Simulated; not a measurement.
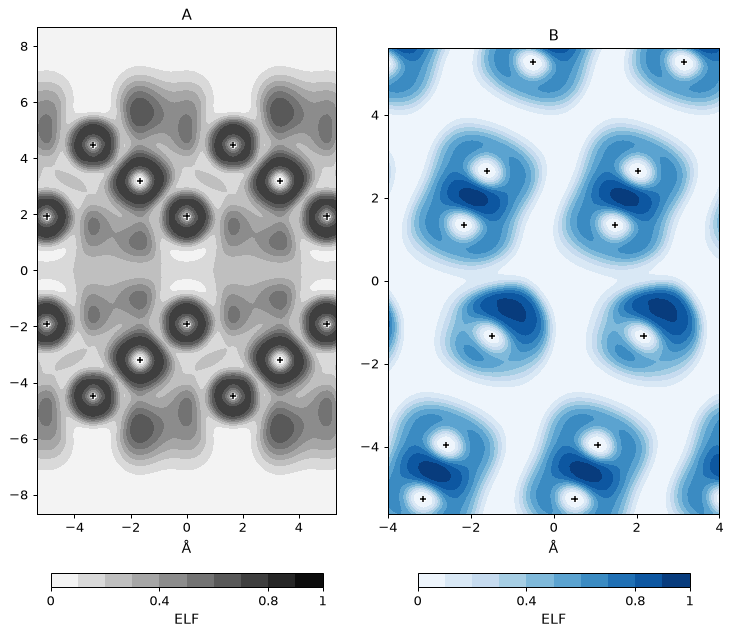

The electron localisation function of 2 systems, each on a plane through atoms (crosses mark nuclei in the plane).

All numbers below come from an electronic-structure code, DFT PBE+D3(BJ), scalar-relativistic, plane waves, PAW.

System 1: Mo2C (slab), the (110) plane of the calculation cell, a cut from vacuum to vacuum. Not relaxed (largest force component 0.6 eV/Å); computed without spin polarisation.

```xyz
6
Lattice="2.8837 0.0000 0.0000 -1.4419 2.4974 0.0000 0.0000 0.0000 22.5975" Properties=species:S:1:pos:R:3 pbc="T T T"
Mo    0.0000    1.6649    7.0489
Mo    1.4419    0.8325    4.5001
C     0.0000    0.0000    5.7744
Mo    1.4419    0.8325   13.4476
Mo    0.0000    1.6649   10.8988
C     0.0000    0.0000   12.1731
```

System 2: C, the (100) plane of the conventional cell. Space group P-1; not relaxed (largest force 1.9 eV/Å).

### Match each panel to its system.

Panel A is system 1, Mo2C: the plane holds Mo and C. Mo–C (2.10 Å): the ELF peaks at about 0.75 in the valence shell of C, 0.7 Å from its nucleus, and drops to about 0.30 between the two atoms. Panel B is system 2, C: the plane holds C. C–C (1.42 Å): the ELF peaks at about 0.95 between the atoms: a covalent bond.

Of two timed runs behind this (PBE+D3(BJ) single point; inputs of 6 to 10 atoms), the shorter took 10 s of wall time and the longer 11 s, on 1 to 2 threads of Intel Xeon Platinum 8488C (Sapphire Rapids). The hosts were shared with other jobs. The program was a development build.
